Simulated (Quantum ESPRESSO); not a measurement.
Electronic-structure run of CO$_{2}$ (part 2 of 2)

The same run, continued: CO$_{2}$ (Cmce, 6 atoms in the cell); Kohn-Sham DFT of a periodic cell, PBEsol, GBRV 1.5 PBEsol, no spin polarisation (Quantum ESPRESSO 7.5); cutoff 612.26 eV, 8×8×4 k-mesh, fermi-dirac of 0.05 eV. The structure derives from a Materials Project entry.

Geometry of the input (Å; fractional positions):
```
2.6359  -2.3874  0.0000
2.6359  2.3874  0.0000
0.0000  0.0000  6.5872
O  0.3065  0.6935  0.6082
O  0.6935  0.3065  0.3918
O  0.1935  0.8065  0.1082
O  0.8065  0.1935  0.8918
C  0.5000  0.5000  0.5000
C  0.0000  0.0000  0.0000
```

**Output, continued**
```
   -22.0236 -21.9732 -20.9949 -20.9752  -7.0087  -6.7972  -6.3684  -6.0957
    -5.6167  -5.3955  -5.1413  -5.0638  -2.2808  -2.1682  -1.8087  -1.7801
     6.0484   6.2751   6.8357   7.1568   7.3406   8.4849  11.8647  12.5209

          k = 0.3011 0.3325-0.3213 (  2850 PWs)   bands (ev):

   -21.9985 -21.9985 -20.9851 -20.9851  -6.8528  -6.8528  -6.3414  -6.3414
    -5.4649  -5.4649  -5.0774  -5.0774  -2.2547  -2.2547  -1.7763  -1.7763
     6.1956   6.1956   6.9862   6.9862   7.8073   7.8073  12.1448  12.1448

          k =-0.4015-0.4433 0.0000 (  2852 PWs)   bands (ev):

   -21.9790 -21.9790 -20.9950 -20.9950  -6.9963  -6.9963  -6.1802  -6.1802
    -5.5545  -5.5545  -5.1461  -5.1461  -2.1806  -2.1806  -1.7694  -1.7694
     6.0992   6.0992   7.1015   7.1015   8.3215   8.3215  12.1577  12.1577

          k =-0.4015-0.4433 0.1607 (  2854 PWs)   bands (ev):

   -21.9786 -21.9786 -20.9956 -20.9956  -6.9204  -6.9204  -6.3319  -6.3319
    -5.5054  -5.5054  -5.1077  -5.1077  -2.2192  -2.2192  -1.7472  -1.7472
     6.1353   6.1353   7.1241   7.1241   8.2485   8.2485  11.7759  11.7759

          k =-0.4015-0.4433-0.3213 (  2836 PWs)   bands (ev):

   -21.9781 -21.9781 -20.9962 -20.9962  -6.7929  -6.7929  -6.5193  -6.5193
    -5.4739  -5.4739  -5.0675  -5.0675  -2.2548  -2.2548  -1.7281  -1.7281
     6.1727   6.1727   7.1506   7.1506   8.1699   8.1699  11.6061  11.6061

          k = 0.2008 0.0000 0.0000 (  2855 PWs)   bands (ev):

   -22.1519 -21.9905 -20.9824 -20.9118  -6.8199  -6.7844  -6.4900  -5.6829
    -5.2517  -5.1809  -5.0837  -5.0252  -2.3493  -2.3100  -2.0522  -2.0052
     5.4716   5.8836   6.2250   6.5302   7.2688   8.3225  11.4751  14.2149

          k = 0.2008 0.0000 0.1607 (  2857 PWs)   bands (ev):

   -22.1301 -22.0162 -20.9701 -20.9204  -6.9004  -6.8731  -6.2101  -5.6209
    -5.2407  -5.2163  -5.1446  -5.1384  -2.3145  -2.2975  -2.0731  -2.0268
     5.7099   5.9535   6.3939   6.4710   7.1006   7.6926  12.2765  14.3169

          k = 0.2008 0.0000-0.3213 (  2842 PWs)   bands (ev):

   -22.0750 -22.0750 -20.9433 -20.9433  -6.9403  -6.9403  -5.7703  -5.7703
    -5.2724  -5.2724  -5.2020  -5.2020  -2.2753  -2.2753  -2.0785  -2.0785
     6.0725   6.0725   6.5903   6.5903   6.8571   6.8571  13.6589  13.6589

          k = 0.3011 0.1108 0.0000 (  2839 PWs)   bands (ev):

   -22.1003 -21.9619 -20.9904 -20.9384  -6.9260  -6.8580  -6.3090  -5.8973
    -5.4958  -5.3684  -5.1155  -5.0540  -2.3148  -2.1003  -2.0570  -1.9152
     6.0178   6.0786   6.3634   6.7460   7.3086   8.7468  11.5348  13.3713

          k = 0.3011 0.1108 0.1607 (  2850 PWs)   bands (ev):

   -22.0813 -21.9836 -20.9814 -20.9448  -6.9858  -6.8766  -6.1841  -5.7795
    -5.5473  -5.3523  -5.1903  -5.1202  -2.3053  -2.1809  -1.9970  -1.9096
     6.1172   6.2080   6.4934   6.7533   7.1722   8.1676  12.2364  13.5055

          k = 0.3011 0.1108-0.3213 (  2844 PWs)   bands (ev):

   -22.0337 -22.0337 -20.9619 -20.9619  -6.9709  -6.9709  -5.8803  -5.8803
    -5.4477  -5.4477  -5.2251  -5.2251  -2.2631  -2.2631  -1.9360  -1.9360
     6.2838   6.2838   6.7381   6.7381   7.3051   7.3051  13.2949  13.2949

          k = 0.4015 0.2217 0.0000 (  2849 PWs)   bands (ev):

   -22.0335 -21.9402 -20.9992 -20.9728  -7.0089  -6.9283  -6.1886  -6.0613
    -5.8004  -5.3985  -5.1836  -5.1228  -2.2253  -2.0993  -1.9219  -1.8131
     6.0960   6.3932   6.7474   7.2847   7.3606   9.0972  11.7661  12.4879

          k = 0.4015 0.2217 0.1607 (  2843 PWs)   bands (ev):

   -22.0202 -21.9543 -20.9950 -20.9764  -7.0313  -6.8743  -6.3230  -5.9703
    -5.7188  -5.4146  -5.2413  -5.1129  -2.2483  -2.1538  -1.8862  -1.7902
     6.1786   6.4134   6.8059   7.2201   7.4618   8.6806  11.9765  12.6721

          k = 0.4015 0.2217-0.3213 (  2850 PWs)   bands (ev):

   -21.9877 -21.9877 -20.9854 -20.9854  -6.9584  -6.9584  -6.1788  -6.1788
    -5.5055  -5.5055  -5.1977  -5.1977  -2.2367  -2.2367  -1.8119  -1.8119
     6.3466   6.3466   6.9795   6.9795   7.9658   7.9658  12.3027  12.3027

          k =-0.3011-0.5541 0.0000 (  2852 PWs)   bands (ev):

   -21.9806 -21.9508 -20.9982 -20.9978  -7.0207  -6.9797  -6.2598  -6.0789
    -5.7170  -5.4614  -5.2846  -5.2088  -2.1651  -2.1074  -1.8234  -1.7426
     6.1566   6.2817   7.0207   7.2455   8.2979   8.7079  12.0655  12.2815

          k =-0.3011-0.5541 0.1607 (  2853 PWs)   bands (ev):

   -21.9760 -21.9548 -20.9988 -20.9982  -7.0017  -6.8778  -6.4090  -6.1793
    -5.6042  -5.5080  -5.2607  -5.1539  -2.2027  -2.1203  -1.8190  -1.7233
     6.2157   6.3080   7.0478   7.2255   8.2881   8.6003  11.7555  11.8130

          k =-0.3011-0.5541-0.3213 (  2848 PWs)   bands (ev):

   -21.9651 -21.9651 -20.9990 -20.9990  -6.8795  -6.8795  -6.4048  -6.4048
    -5.5359  -5.5359  -5.1688  -5.1688  -2.1921  -2.1921  -1.7541  -1.7541
     6.3070   6.3070   7.1362   7.1362   8.3862   8.3862  11.6147  11.6147

          k =-0.2008-0.4433 0.0000 (  2854 PWs)   bands (ev):

   -22.0018 -21.9623 -21.0035 -20.9793  -7.0979  -6.8524  -6.0922  -6.0915
    -5.5861  -5.5216  -5.3565  -5.2530  -2.2336  -2.0109  -1.8006  -1.7508
     6.1321   6.3206   6.8756   7.0454   7.6480   8.9946  11.8649  11.9069

          k =-0.2008-0.4433 0.1607 (  2844 PWs)   bands (ev):

   -21.9957 -21.9678 -21.0004 -20.9833  -7.0118  -6.8002  -6.2863  -6.1850
    -5.6025  -5.4961  -5.2539  -5.2019  -2.2170  -2.0486  -1.8127  -1.7401
     6.1896   6.3394   6.9140   7.0447   7.7116   8.6365  11.7215  12.3772

          k =-0.2008-0.4433-0.3213 (  2856 PWs)   bands (ev):

   -21.9815 -21.9815 -20.9923 -20.9923  -6.8178  -6.8178  -6.3853  -6.3853
    -5.5483  -5.5483  -5.1606  -5.1606  -2.1486  -2.1486  -1.7720  -1.7720
     6.3009   6.3009   6.9979   6.9979   8.0445   8.0445  11.9735  11.9735

          k =-0.1004-0.3325 0.0000 (  2833 PWs)   bands (ev):

   -22.0744 -21.9749 -20.9956 -20.9476  -7.1002  -6.7321  -5.9871  -5.9136
    -5.5503  -5.4845  -5.2562  -5.2375  -2.2963  -1.9685  -1.8844  -1.8574
     6.0416   6.3871   6.4173   6.6248   6.9363   8.8742  11.5833  12.5190

          k =-0.1004-0.3325 0.1607 (  2842 PWs)   bands (ev):

   -22.0603 -21.9900 -20.9882 -20.9543  -7.0248  -6.7139  -6.1953  -5.8990
    -5.5684  -5.4039  -5.3011  -5.1550  -2.2501  -2.0155  -1.8917  -1.8588
     6.1182   6.4241   6.5076   6.7177   6.8694   8.2904  12.3007  12.7202

          k =-0.1004-0.3325-0.3213 (  2860 PWs)   bands (ev):

   -22.0257 -22.0257 -20.9710 -20.9710  -6.8362  -6.8362  -6.1467  -6.1467
    -5.4636  -5.4636  -5.1842  -5.1842  -2.1351  -2.1351  -1.8777  -1.8777
     6.3158   6.3158   6.6246   6.6246   7.3954   7.3954  13.0191  13.0191

          k = 0.0000-0.2217 0.0000 (  2833 PWs)   bands (ev):

   -22.1376 -21.9962 -20.9857 -20.9182  -7.0249  -6.6902  -6.1748  -5.7446
    -5.3247  -5.2618  -5.1473  -5.1334  -2.3652  -2.1151  -1.9956  -1.9599
     5.6927   5.8837   6.1502   6.5079   6.9992   8.4528  11.4899  13.2020

          k = 0.0000-0.2217 0.1607 (  2842 PWs)   bands (ev):

   -22.1182 -22.0184 -20.9744 -20.9269  -6.9898  -6.7176  -6.1718  -5.6890
    -5.3647  -5.3004  -5.1751  -5.1095  -2.3113  -2.0917  -2.0503  -1.9802
     5.9009   5.9734   6.2909   6.4138   6.8935   7.8278  12.3098  13.4425

          k = 0.0000-0.2217-0.3213 (  2850 PWs)   bands (ev):

   -22.0697 -22.0697 -20.9494 -20.9494  -6.8663  -6.8663  -5.9385  -5.9385
    -5.2394  -5.2394  -5.2227  -5.2227  -2.1812  -2.1812  -2.0345  -2.0345
     6.1913   6.1913   6.3513   6.3513   6.9663   6.9663  13.7232  13.7232

          k = 0.4015 0.0000 0.0000 (  2849 PWs)   bands (ev):

   -22.0599 -21.9293 -20.9964 -20.9578  -6.9670  -6.8980  -6.3149  -5.8650
    -5.6839  -5.6311  -5.2129  -5.0537  -2.3199  -2.0097  -1.9643  -1.9230
     6.2861   6.3903   6.4948   7.1179   7.3792   9.1766  11.5983  13.4696

          k = 0.4015 0.0000 0.1607 (  2857 PWs)   bands (ev):

   -22.0419 -21.9497 -20.9895 -20.9624  -7.0195  -6.9567  -6.1191  -5.8098
    -5.6345  -5.6239  -5.2769  -5.1969  -2.3103  -2.1067  -1.9587  -1.8491
     6.3696   6.5200   6.5710   7.2112   7.2198   8.6184  12.2090  13.5507

          k = 0.4015 0.0000-0.3213 (  2846 PWs)   bands (ev):

   -21.9970 -21.9970 -20.9748 -20.9748  -7.0332  -7.0332  -5.8295  -5.8295
    -5.5392  -5.5392  -5.4218  -5.4218  -2.2448  -2.2448  -1.8715  -1.8715
     6.5435   6.5435   6.8345   6.8345   7.7545   7.7545  13.0778  13.0778

          k = 0.5019 0.1108 0.0000 (  2870 PWs)   bands (ev):

   -22.0051 -21.9020 -21.0041 -20.9853  -7.0437  -6.9447  -6.1370  -6.0927
    -5.9566  -5.6689  -5.2857  -5.0926  -2.3066  -2.0525  -1.8507  -1.7947
     6.2675   6.7477   6.8771   7.4414   7.6554   9.6155  11.8080  12.7455

          k = 0.5019 0.1108 0.1607 (  2848 PWs)   bands (ev):

   -21.9906 -21.9177 -21.0007 -20.9875  -7.0778  -6.9641  -6.1736  -5.9953
    -5.8119  -5.6478  -5.3749  -5.1819  -2.2984  -2.0479  -1.9264  -1.7432
     6.3942   6.7674   6.9005   7.2867   7.8468   9.1764  12.0625  12.7417

          k = 0.5019 0.1108-0.3213 (  2856 PWs)   bands (ev):

   -21.9548 -21.9548 -20.9935 -20.9935  -7.0516  -7.0516  -6.0484  -6.0484
    -5.6129  -5.6129  -5.4035  -5.4035  -2.2090  -2.2090  -1.8046  -1.8046
     6.6685   6.6685   7.0088   7.0088   8.4171   8.4171  12.4038  12.4038

          k =-0.2008-0.6650 0.0000 (  2858 PWs)   bands (ev):

   -21.9613 -21.9044 -21.0065 -21.0055  -7.0902  -6.9377  -6.2246  -6.1485
    -5.8705  -5.6681  -5.4070  -5.1891  -2.2074  -2.1173  -1.7679  -1.6980
     6.2697   6.7192   7.1220   7.3729   8.5044   9.4101  12.0516  12.3196

          k =-0.2008-0.6650 0.1607 (  2856 PWs)   bands (ev):

   -21.9529 -21.9126 -21.0068 -21.0056  -7.0844  -6.9147  -6.3130  -6.1482
    -5.7551  -5.6394  -5.4962  -5.1848  -2.2119  -2.0299  -1.8720  -1.6914
     6.3845   6.7233   7.1193   7.2977   8.5980   9.2631  11.8111  11.8909

          k =-0.2008-0.6650-0.3213 (  2860 PWs)   bands (ev):

   -21.9327 -21.9327 -21.0063 -21.0063  -7.0006  -7.0006  -6.2283  -6.2283
    -5.7285  -5.7285  -5.3104  -5.3104  -2.1176  -2.1176  -1.7923  -1.7923
     6.6211   6.6211   7.1569   7.1569   8.9068   8.9068  11.6918  11.6918

          k =-0.1004-0.5541 0.0000 (  2853 PWs)   bands (ev):

   -21.9466 -21.9462 -21.0119 -20.9935  -7.1254  -6.8571  -6.1234  -6.1195
    -5.6696  -5.6606  -5.5495  -5.3328  -2.1707  -2.0634  -1.7208  -1.6882
     6.3577   6.5795   6.9957   7.1192   8.4215   9.2363  11.7615  12.0581

          k =-0.1004-0.5541 0.1607 (  2860 PWs)   bands (ev):

   -21.9462 -21.9459 -21.0097 -20.9967  -7.0625  -6.8267  -6.2610  -6.1134
    -5.7887  -5.7231  -5.4202  -5.2390  -2.1244  -2.0071  -1.8117  -1.7151
     6.4460   6.6067   7.0027   7.0880   8.4567   8.9970  11.6065  12.2355

          k =-0.1004-0.5541-0.3213 (  2854 PWs)   bands (ev):

   -21.9456 -21.9456 -21.0037 -21.0037  -6.9053  -6.9053  -6.2392  -6.2392
    -5.8275  -5.8275  -5.2433  -5.2433  -2.0056  -2.0056  -1.8311  -1.8311
     6.5917   6.5917   7.0281   7.0281   8.6292   8.6292  11.8408  11.8408

          k = 0.0000-0.4433 0.0000 (  2844 PWs)   bands (ev):

   -22.0129 -21.9572 -21.0050 -20.9706  -7.1333  -6.7738  -5.9601  -5.8704
    -5.7559  -5.5488  -5.4769  -5.4225  -2.2197  -1.9496  -1.7698  -1.7585
     6.4562   6.4617   6.5262   6.9211   7.3435   9.2493  11.7307  12.2421

          k = 0.0000-0.4433 0.1607 (  2848 PWs)   bands (ev):

   -22.0047 -21.9653 -21.0002 -20.9759  -7.0436  -6.7473  -6.1425  -5.9561
    -5.8273  -5.6005  -5.3343  -5.2865  -2.1507  -1.9313  -1.8332  -1.7953
     6.4894   6.5294   6.5898   6.8583   7.4523   8.7177  12.2072  12.5981

          k = 0.0000-0.4433-0.3213 (  2848 PWs)   bands (ev):

   -21.9849 -21.9849 -20.9883 -20.9883  -6.8352  -6.8352  -6.1954  -6.1954
    -5.7182  -5.7182  -5.2184  -5.2184  -1.9892  -1.9892  -1.8726  -1.8726
     6.5780   6.5780   6.6992   6.6992   7.9259   7.9259  12.6184  12.6185

          k = 0.6023 0.0000 0.0000 (  2872 PWs)   bands (ev):

   -21.9658 -21.8675 -21.0107 -21.0035  -7.1333  -6.9070  -6.2140  -6.1032
    -6.0280  -5.9338  -5.3185  -5.0771  -2.4112  -2.0682  -1.8476  -1.6241
     6.3092   7.1242   7.1671   7.4909   8.1486  10.1558  11.9502  12.7740

          k = 0.6023 0.0000 0.1607 (  2857 PWs)   bands (ev):

   -21.9520 -21.8825 -21.0091 -21.0040  -7.1398  -6.9839  -6.2092  -6.0491
    -5.8769  -5.8675  -5.3919  -5.2114  -2.3640  -1.9749  -1.9699  -1.6470
     6.4646   7.1410   7.1539   7.3104   8.3839   9.7595  12.0904  12.5625

          k = 0.6023 0.0000-0.3213 (  2854 PWs)   bands (ev):

   -21.9178 -21.9178 -21.0060 -21.0060  -7.0989  -7.0989  -6.1291  -6.1291
    -5.6252  -5.6252  -5.5193  -5.5193  -2.2014  -2.2014  -1.7790  -1.7790
     6.8585   6.8585   7.1642   7.1642   9.0091   9.0091  12.3097  12.3097

          k =-0.1004-0.7758 0.0000 (  2863 PWs)   bands (ev):

   -21.9370 -21.8601 -21.0172 -21.0133  -7.1668  -6.8749  -6.3796  -6.1286
    -5.9688  -5.9436  -5.3822  -5.1158  -2.3918  -2.1144  -1.8020  -1.5398
     6.3033   7.1953   7.3567   7.4676   8.7321  10.1879  12.0994  12.3068

          k =-0.1004-0.7758 0.1607 (  2865 PWs)   bands (ev):

   -21.9260 -21.8716 -21.0165 -21.0136  -7.1571  -6.9453  -6.3421  -6.1315
    -5.9618  -5.7499  -5.4936  -5.1967  -2.3244  -2.0144  -1.9060  -1.6058
     6.4582   7.1708   7.3250   7.3562   8.9387   9.9917  12.0005  12.0657

          k =-0.1004-0.7758-0.3213 (  2858 PWs)   bands (ev):

   -21.8991 -21.8991 -21.0149 -21.0149  -7.0826  -7.0826  -6.2215  -6.2215
    -5.7691  -5.7691  -5.4244  -5.4244  -2.1350  -2.1350  -1.7915  -1.7915
     6.8410   6.8410   7.3057   7.3057   9.4680   9.4680  11.9130  11.9130

          k =-0.0000-0.6650 0.0000 (  2856 PWs)   bands (ev):

   -21.9319 -21.8907 -21.0190 -21.0070  -7.1557  -6.8536  -6.3306  -6.1152
    -5.9059  -5.8006  -5.4950  -5.2108  -2.2444  -2.1427  -1.7475  -1.5634
     6.3211   7.0743   7.1657   7.3135   9.2005   9.4095  11.8636  12.0545

          k =-0.0000-0.6650 0.1607 (  2860 PWs)   bands (ev):

   -21.9257 -21.8965 -21.0176 -21.0091  -7.1238  -6.8797  -6.2749  -6.1650
    -5.9758  -5.6911  -5.5674  -5.1995  -2.1817  -2.0503  -1.8311  -1.6419
     6.4569   7.0669   7.1128   7.2822   9.2172   9.3811  11.6455  12.1419

          k =-0.0000-0.6650-0.3213 (  2870 PWs)   bands (ev):

   -21.9109 -21.9109 -21.0136 -21.0136  -7.0106  -7.0106  -6.1323  -6.1323
    -5.9848  -5.9848  -5.3155  -5.3155  -2.0168  -2.0168  -1.8392  -1.8392
     6.7776   6.7776   7.2009   7.2009   9.2968   9.2968  11.7525  11.7525

          k =-0.8030 0.0000 0.0000 (  2872 PWs)   bands (ev):

   -21.9262 -21.8416 -21.0223 -21.0168  -7.1975  -6.8316  -6.5039  -6.0908
    -6.0439  -6.0024  -5.3557  -5.0864  -2.4748  -2.1242  -1.8157  -1.4814
     6.3042   7.3715   7.4720   7.5366   8.8259  10.5659  12.2589  12.3633

          k =-0.8030 0.0000 0.1607 (  2860 PWs)   bands (ev):

   -21.9142 -21.8544 -21.0212 -21.0172  -7.1863  -6.9482  -6.4440  -6.1202
    -5.9302  -5.8603  -5.4335  -5.2154  -2.3851  -2.0207  -1.9198  -1.5675
     6.4702   7.3372   7.3834   7.4543   9.0874  10.3440  12.1990  12.2449

          k =-0.8030 0.0000-0.3213 (  2848 PWs)   bands (ev):

   -21.8847 -21.8847 -21.0188 -21.0188  -7.1101  -7.1101  -6.2902  -6.2902
    -5.6569  -5.6569  -5.5246  -5.5246  -2.1596  -2.1596  -1.7856  -1.7856
     6.8874   6.8874   7.4159   7.4159   9.7270   9.7270  12.1139  12.2128

     the Fermi energy is     1.0265 ev

!    total energy              =    -151.85197853 Ry
     estimated scf accuracy    <          1.0E-09 Ry
     smearing contrib. (-TS)   =       0.00000000 Ry
     internal energy E=F+TS    =    -151.85197853 Ry

     The total energy is F=E-TS. E is the sum of the following terms:
     one-electron contribution =     -89.06751509 Ry
     hartree contribution      =      56.63260982 Ry
     xc contribution           =     -35.54159882 Ry
     ewald contribution        =     -83.87547443 Ry

     convergence has been achieved in   9 iterations

     Forces acting on atoms (cartesian axes, Ry/au):

     atom    1 type  1   force =     0.00000000    0.00626235    0.00440282
     atom    2 type  1   force =     0.00000000   -0.00626235   -0.00440282
     atom    3 type  1   force =    -0.00000000   -0.00626235    0.00440282
     atom    4 type  1   force =    -0.00000000    0.00626235   -0.00440282
     atom    5 type  2   force =     0.00000000    0.00000000    0.00000000
     atom    6 type  2   force =    -0.00000000    0.00000000    0.00000000

     Total force =     0.015310     Total SCF correction =     0.000020

     Computing stress (Cartesian axis) and pressure

          total   stress  (Ry/bohr**3)                   (kbar)     P=       15.77
   0.00007317   0.00000000   0.00000000           10.76        0.00        0.00
   0.00000000   0.00014557   0.00000000            0.00       21.41        0.00
   0.00000000   0.00000000   0.00010280            0.00        0.00       15.12

=------------------------------------------------------------------------------=
   JOB DONE.
=------------------------------------------------------------------------------=
```

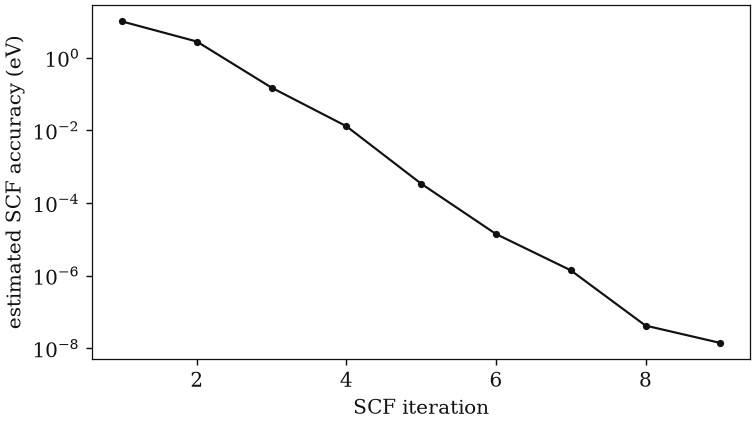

*Convergence of the self-consistent field: estimated SCF accuracy against the iteration.*

The field takes 9 iterations in all.

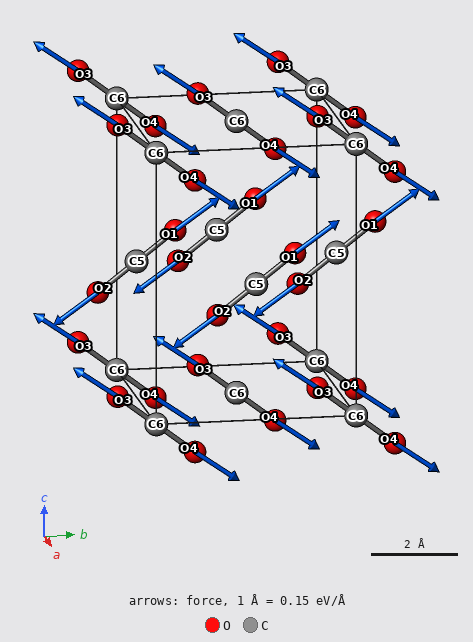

*Forces on the atoms as blue arrows (ball-and-stick view of the cell 2 times as large as that of the calculation, set on its symmetry axes, seen slightly off an axis; atoms are numbered from 1 in the order of the input).*

The largest act on all 4 O atoms (0.20 eV/Å). The geometry is not a stationary point of this energy.

**Summary**

| quantity | value |
| --- | --- |
| outcome | converged |
| space group (tolerance 0.01 Å) | Cmce (64) |
| electrons treated | 32 |
| free energy | −2066.0514 eV |
| Fermi energy | 1.027 eV |
| gap on the k-point mesh | 6.57 eV |
| gap on the band path | 6.57 eV |
| pressure | 1.58 GPa |
| largest force (length of the vector) | 0.197 eV/Å |
| wall time | 32 s (CPU time 63 s) |
| peak memory | 0.36 GiB |

Hardware used: 2 MPI ranks of Intel Xeon 6975P-C (Granite Rapids). The host was shared with other jobs.
